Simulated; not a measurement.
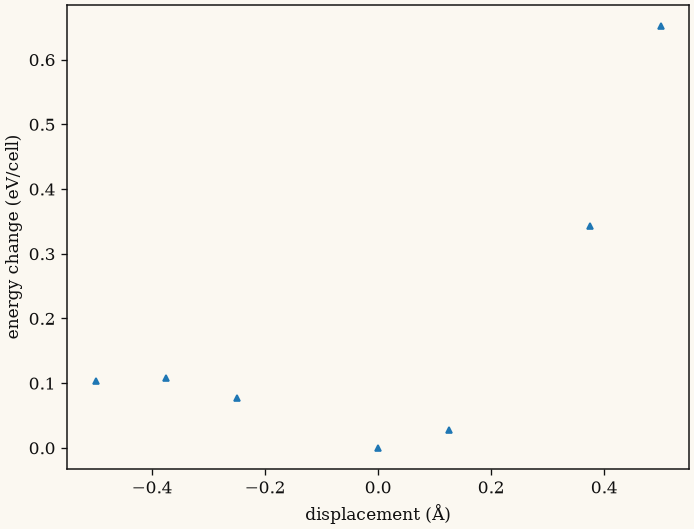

Plotted: energy change against displacement.

How it was computed, with an electronic-structure code: all atoms of one element of a crystal moved along a line, all else fixed, by plane-wave density functional theory with PAW datasets, free energies less that of the undisturbed cell; scalar-relativistic. Level: r2SCAN, no spin polarisation.

For which of these solids was it computed?
A. BaGa₂H₂, P-3m1 (No. 164), 17.4 Å³/atom, moved element Ga, direction [0.0, 0.0, -1.0]
B. CsGeI₃, R3m (No. 160), 42.8 Å³/atom, moved element Ge, direction [0.0, 0.0, 1.0]
C. MgTl, Pm-3m (No. 221), 24.0 Å³/atom, moved element Tl, direction [-0.57735, -0.57735, -0.57735]

Answer. B, CsGeI₃: energy change from 0.0000 eV/cell to 0.6523 eV/cell. The others give: MgTl, energy change from 0.0000 eV/cell to 0.0089 eV/cell; BaGa₂H₂, energy change from 0.0000 eV/cell to 0.3296 eV/cell.

For BaGa₂H₂, limits of the calculation: reference crystal is not relaxed.

For CsGeI₃, limits of the calculation: reference crystal is not relaxed.

For MgTl, limits of the calculation: reference crystal is not relaxed.

Timing: 19 of the runs behind this (r2SCAN single point; inputs of 2 to 5 atoms) took 18 s to 1.9 min of wall time each (median 68 s), on one thread of Arm Neoverse V1. The hosts were shared with other jobs. The program was a development build.
